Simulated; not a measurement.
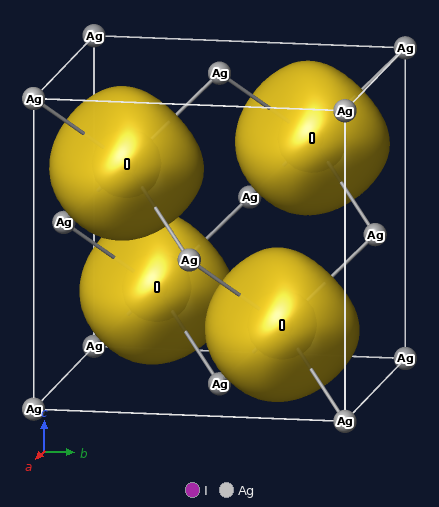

*AgI. Isosurface of the electron localisation function at 0.55 (yellow), seen slightly off an axis. Only the valence region is drawn (cores and ρ < 0.01 e/Å³ removed). Sticks mark near contacts.*

Space group F-43m.

These are results of an electronic-structure code, Kohn-Sham DFT of a periodic cell, HSE06, built-in PAW, not measurements.

```yaml
crystal:
  lattice:
    - [6.59995, 0.00000, 0.00000]
    - [0.00000, 0.00000, -6.59995]
    - [0.00000, 6.59995, 0.00000]
  atoms:
    - { symbol: I, position: [0.75000, 0.75000, 0.25000] }
    - { symbol: I, position: [0.25000, 0.75000, 0.75000] }
    - { symbol: I, position: [0.25000, 0.25000, 0.25000] }
    - { symbol: I, position: [0.75000, 0.25000, 0.75000] }
    - { symbol: Ag, position: [0.50000, 0.50000, 0.00000] }
    - { symbol: Ag, position: [0.00000, 0.50000, 0.50000] }
    - { symbol: Ag, position: [0.00000, 0.00000, 0.00000] }
    - { symbol: Ag, position: [0.50000, 0.00000, 0.50000] }
```

> Where are the electrons localised?

The ELF exceeds this value in four regions wrapped around I (the valence shell of each), counted in one cell of 8 atoms. Regions shared between cells count once. Profiles from the grid: Ag–I (2.86 Å): the ELF is about 0.35 at the midpoint and 0.15 at its lowest between the atoms.

> Does the calculation make it a metal, or give it a gap?

It is gapped, with a Kohn–Sham gap of 2.5 eV on the k-point mesh (the band edges may lie off the mesh, which would make the gap smaller).

Run time: the HSE06 single point behind this (2 atoms in its input) took 33 s of wall time on one NVIDIA H100 GPU, with 2 threads of AMD EPYC 7R13 (Zen 3). The host was shared, so the time is rough. The program was a development build.
